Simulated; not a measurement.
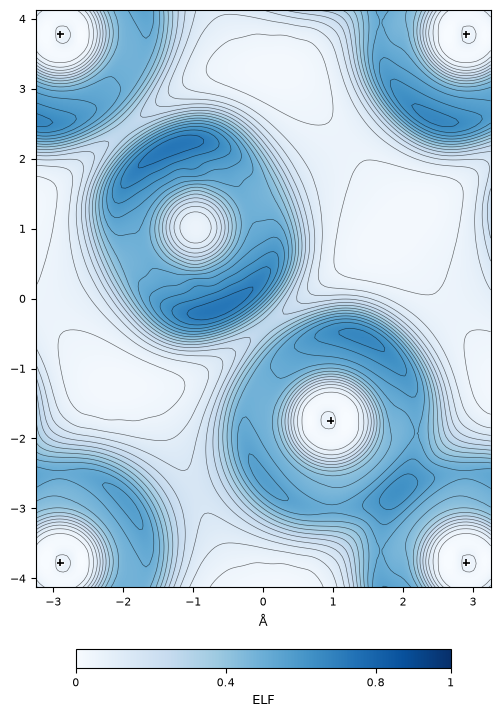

The ELF on a plane through atoms (crosses mark nuclei in the plane).

All numbers below come from an electronic-structure code, Kohn-Sham DFT of a periodic cell, PBEsol, built-in PAW.

Candidates:
A. Os, a = 2.79 Å, b = 2.79 Å, c = 4.40 Å, α = 90.00°, β = 90.00°, γ = 120.00°. Space group P6₃/mmc; computed pressure about −24 GPa in this cell.
B. ReB₂, a = 2.90 Å, b = 2.90 Å, c = 7.48 Å, α = 90.00°, β = 90.00°, γ = 120.00°. Space group P6₃/mmc; computed pressure about −4 GPa in this cell.
C. Te, a = 4.36 Å, b = 4.36 Å, c = 5.80 Å, α = 90.00°, β = 90.00°, γ = 120.00°. Space group P3₁21; not relaxed (largest force 0.5 eV/Å); computed pressure about 2 GPa in this cell.

Which candidate gave the map?

Candidate C: Te on the (110) plane of the conventional cell, which holds Te. Te–Te (2.81 Å): the ELF peaks at about 0.65 between the atoms.

Time and hardware: 3 timed runs behind this (inputs of 2 to 6 atoms) took 1.6 to 8.9 s of wall time each, on 1 to 2 threads of Arm Neoverse V1 or Intel Xeon at 2.3 GHz. The hosts were shared, and the program was a development build.
